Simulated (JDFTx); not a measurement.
Run report: BaF₂, band-structure run

- system: BaF₂ (P6₃/mmc, 6 atoms in the cell)
- method: Kohn-Sham DFT of a periodic cell, PBEsol, PseudoDojo-SR-PBEsol-0.4.1-standard, no spin polarisation (JDFTx 1.7.0 (patched build))

The structure derives from a Materials Project entry.

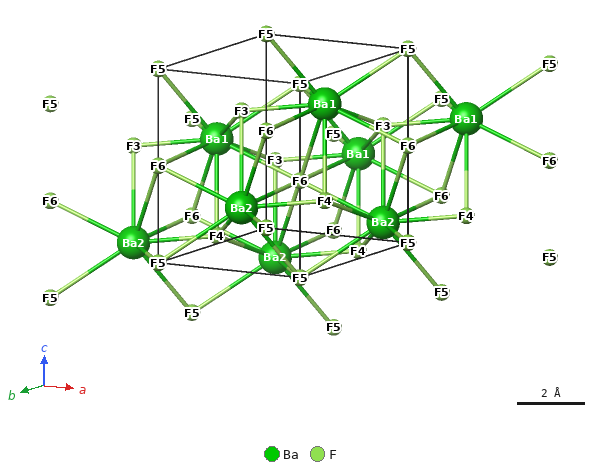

**Figure 1.** The input geometry (ball-and-stick view of the cell of the calculation, repeated 2 × 2 × 1, seen at an oblique angle; atoms are numbered from 1 in the order of the input). An atom can appear more than once, as a periodic image.

### Key numbers

- outcome: converged
- space group (tolerance 0.01 Å): P6₃/mmc (194)
- electrons treated: 48
- gap on the band path: 5.77 eV
- hardware: 1 thread of Intel Xeon (Sapphire Rapids), 32 GiB of memory available, shared host
- wall time: 2.1 min
- peak memory: 0.35 GiB

### Notes

Points of doubt noted for this run: coarse mesh. The k-point mesh is coarse for a cell of this size, so the results may not be converged.

### Input file
```
lattice \
    8.4194677590    -4.2097338795     0.0000000000 \
    0.0000000000     7.2914729658     0.0000000000 \
    0.0000000000     0.0000000000    11.7478037072
coords-type Lattice
ion Ba     0.6666666667     0.3333333333     0.7500000000 1
ion Ba     0.3333333333     0.6666666667     0.2500000000 1
ion F      0.3333333333     0.6666666667     0.7500000000 1
ion F      0.6666666667     0.3333333333     0.2500000000 1
ion F      0.0000000000     0.0000000000     0.0000000000 1
ion F      0.0000000000     0.0000000000     0.5000000000 1

ion-species pseudo/Ba.upf
ion-species pseudo/F.upf
elec-cutoff 42 336
elec-ex-corr gga-PBEsol
elec-smearing Fermi 0.0018374661
elec-n-bands 32
electronic-minimize nIterations 30 energyDiffThreshold 1e-06
davidson-band-ratio 1.3
forces-output-coords Cartesian
include path.kpoints
symmetries none
fix-electron-density run.$VAR

dump-name bands.$VAR
dump End Ecomponents EigStats BandEigs Kpoints Forces
```

### File path.kpoints
```
kpoint +0.0000000000 +0.0000000000 +0.0000000000 0.020000000000
kpoint +0.0833333333 +0.0000000000 +0.0000000000 0.020000000000
kpoint +0.1666666667 +0.0000000000 +0.0000000000 0.020000000000
kpoint +0.2500000000 +0.0000000000 +0.0000000000 0.020000000000
kpoint +0.3333333333 +0.0000000000 +0.0000000000 0.020000000000
kpoint +0.4166666667 +0.0000000000 +0.0000000000 0.020000000000
kpoint +0.5000000000 +0.0000000000 +0.0000000000 0.020000000000
kpoint +0.4444444444 +0.1111111111 +0.0000000000 0.020000000000
kpoint +0.3888888889 +0.2222222222 +0.0000000000 0.020000000000
kpoint +0.3333333333 +0.3333333333 +0.0000000000 0.020000000000
kpoint +0.2857142857 +0.2857142857 +0.0000000000 0.020000000000
kpoint +0.2380952381 +0.2380952381 +0.0000000000 0.020000000000
kpoint +0.1904761905 +0.1904761905 +0.0000000000 0.020000000000
kpoint +0.1428571429 +0.1428571429 +0.0000000000 0.020000000000
kpoint +0.0952380952 +0.0952380952 +0.0000000000 0.020000000000
kpoint +0.0476190476 +0.0476190476 +0.0000000000 0.020000000000
kpoint +0.0000000000 +0.0000000000 +0.0000000000 0.020000000000
kpoint +0.0000000000 +0.0000000000 +0.1250000000 0.020000000000
kpoint +0.0000000000 +0.0000000000 +0.2500000000 0.020000000000
kpoint +0.0000000000 +0.0000000000 +0.3750000000 0.020000000000
kpoint +0.0000000000 +0.0000000000 +0.5000000000 0.020000000000
kpoint +0.0714285714 +0.0000000000 +0.5000000000 0.020000000000
kpoint +0.1428571429 +0.0000000000 +0.5000000000 0.020000000000
kpoint +0.2142857143 +0.0000000000 +0.5000000000 0.020000000000
kpoint +0.2857142857 +0.0000000000 +0.5000000000 0.020000000000
kpoint +0.3571428571 +0.0000000000 +0.5000000000 0.020000000000
kpoint +0.4285714286 +0.0000000000 +0.5000000000 0.020000000000
kpoint +0.5000000000 +0.0000000000 +0.5000000000 0.020000000000
kpoint +0.4444444444 +0.1111111111 +0.5000000000 0.020000000000
kpoint +0.3888888889 +0.2222222222 +0.5000000000 0.020000000000
kpoint +0.3333333333 +0.3333333333 +0.5000000000 0.020000000000
kpoint +0.2962962963 +0.2962962963 +0.5000000000 0.020000000000
kpoint +0.2592592593 +0.2592592593 +0.5000000000 0.020000000000
kpoint +0.2222222222 +0.2222222222 +0.5000000000 0.020000000000
kpoint +0.1851851852 +0.1851851852 +0.5000000000 0.020000000000
kpoint +0.1481481481 +0.1481481481 +0.5000000000 0.020000000000
kpoint +0.1111111111 +0.1111111111 +0.5000000000 0.020000000000
kpoint +0.0740740741 +0.0740740741 +0.5000000000 0.020000000000
kpoint +0.0370370370 +0.0370370370 +0.5000000000 0.020000000000
kpoint +0.0000000000 +0.0000000000 +0.5000000000 0.020000000000
kpoint +0.5000000000 +0.0000000000 +0.5000000000 0.020000000000
kpoint +0.5000000000 +0.0000000000 +0.3750000000 0.020000000000
kpoint +0.5000000000 +0.0000000000 +0.2500000000 0.020000000000
kpoint +0.5000000000 +0.0000000000 +0.1250000000 0.020000000000
kpoint +0.5000000000 +0.0000000000 +0.0000000000 0.020000000000
kpoint +0.3333333333 +0.3333333333 +0.0000000000 0.020000000000
kpoint +0.3333333333 +0.3333333333 +0.1250000000 0.020000000000
kpoint +0.3333333333 +0.3333333333 +0.2500000000 0.020000000000
kpoint +0.3333333333 +0.3333333333 +0.3750000000 0.020000000000
kpoint +0.3333333333 +0.3333333333 +0.5000000000 0.020000000000
```

Launch command:
```bash
jdftx -c 1 -i bands.in -o bands.out
```

### What the program printed
```
*************** JDFTx 1.7.0 (patched build) ***************

Input parsed successfully to the following command list (including defaults):
[... the input with its defaults ...]

---------- Initializing the Grid ----------
R =
[      8.41947     -4.20973            0  ]
[            0      7.29147            0  ]
[            0            0      11.7478  ]
unit cell volume = 721.201
G =
[   0.746269   0.430858         -0  ]
[          0   0.861717          0  ]
[          0         -0   0.534839  ]
Minimum fftbox size, Smin = [  72  72  100  ]
Chosen fftbox size, S = [  72  72  100  ]

---------- Initializing tighter grid for wavefunction operations ----------
R =
[      8.41947     -4.20973            0  ]
[            0      7.29147            0  ]
[            0            0      11.7478  ]
unit cell volume = 721.201
G =
[   0.746269   0.430858         -0  ]
[          0   0.861717          0  ]
[          0         -0   0.534839  ]
Minimum fftbox size, Smin = [  52  52  72  ]
Chosen fftbox size, S = [  54  54  72  ]

---------- Exchange Correlation functional ----------
Initalized PBEsol GGA exchange.
Initalized PBEsol GGA correlation.

---------- Setting up pseudopotentials ----------
Width of ionic core gaussian charges (only for fluid interactions / plotting) set to 0

Reading pseudopotential file 'pseudo/Ba.upf':
  'Ba' pseudopotential, 'PBESOL' functional
  Generated using ONCVPSP code by D. R. Hamann
  10 valence electrons, 3 orbitals, 6 projectors, 1001 radial grid points, with lMax = 2
    5S    l: 0   occupation:  2.0   eigenvalue: -1.238581
    5P    l: 1   occupation:  6.0   eigenvalue: -0.688736
    6S    l: 0   occupation:  2.0   eigenvalue: -0.119319
  Core radius for overlap checks: 2.08 bohrs.

Reading pseudopotential file 'pseudo/F.upf':
  'F' pseudopotential, 'PBESOL' functional
  Generated using ONCVPSP code by D. R. Hamann
  7 valence electrons, 2 orbitals, 5 projectors, 832 radial grid points, with lMax = 2
    2S    l: 0   occupation:  2.0   eigenvalue: -1.092210
    2P    l: 1   occupation:  5.0   eigenvalue: -0.406148
  Core radius for overlap checks: 1.56 bohrs.

Initialized 2 species with 6 total atoms.

Folded 50 k-points by 1x1x1 to 50 k-points.

---------- Setting up k-points, bands, fillings ----------
No reducable k-points.
Computing the number of bands and number of electrons
Calculating initial fillings.
nElectrons:  48.000000   nBands: 32   nStates: 50

----- Setting up reduced wavefunction bases (one per k-point) -----
average nbasis = 9382.860 , ideal nbasis = 9376.149

---------- Setting up ewald sum ----------
Optimum gaussian width for ewald sums = 2.654017 bohr.
Real space sum over 1089 unit cells with max indices [  5  5  4  ]
Reciprocal space sum over 2873 terms with max indices [  6  6  8  ]

---------- Allocating electronic variables ----------
Reading n from file 'run.n' ... done
Initializing wave functions:  linear combination of atomic orbitals
Note: number of bands (32) exceeds available atomic orbitals (26)

----------- Band structure minimization -------------
Minimization will be done independently for each quantum number.

---- Minimization of quantum number:     0  [ +0.0000000 +0.0000000 +0.0000000 ]  0.040000000 ----
BandDavidson: Iter:   0  Eband: +0.144814233790040
BandDavidson: Iter:   1  Eband: +0.068919339148398  dEband: -7.589489e-02
BandDavidson: Iter:   2  Eband: +0.051119129768557  dEband: -1.780021e-02
BandDavidson: Iter:   3  Eband: +0.048800519023937  dEband: -2.318611e-03
[... 684 lines of inner loops ...]
BandDavidson: Iter:   8  Eband: +0.051055101851027  dEband: -2.731815e-06
BandDavidson: Iter:   9  Eband: +0.051054334766869  dEband: -7.670842e-07
BandDavidson: Converged (dEband<1.000000e-06)
	FillingsUpdate:  mu: +0.300000000  nElectrons: 48.000000

Dumping 'bands.eigStats' ...
	eMin: -0.702714 at state 16 ( [ +0.000000 +0.000000 +0.000000 ] spin 0 )
	HOMO: +0.189559 at state 0 ( [ +0.000000 +0.000000 +0.000000 ] spin 0 )
	mu  : +0.300000
	LUMO: +0.401723 at state 0 ( [ +0.000000 +0.000000 +0.000000 ] spin 0 )
	eMax: +0.571647 at state 46 ( [ +0.333333 +0.333333 +0.125000 ] spin 0 )
	HOMO-LUMO gap: +0.212164
	Optical gap  : +0.212164 at state 0 ( [ +0.000000 +0.000000 +0.000000 ] spin 0 )
Done!
```
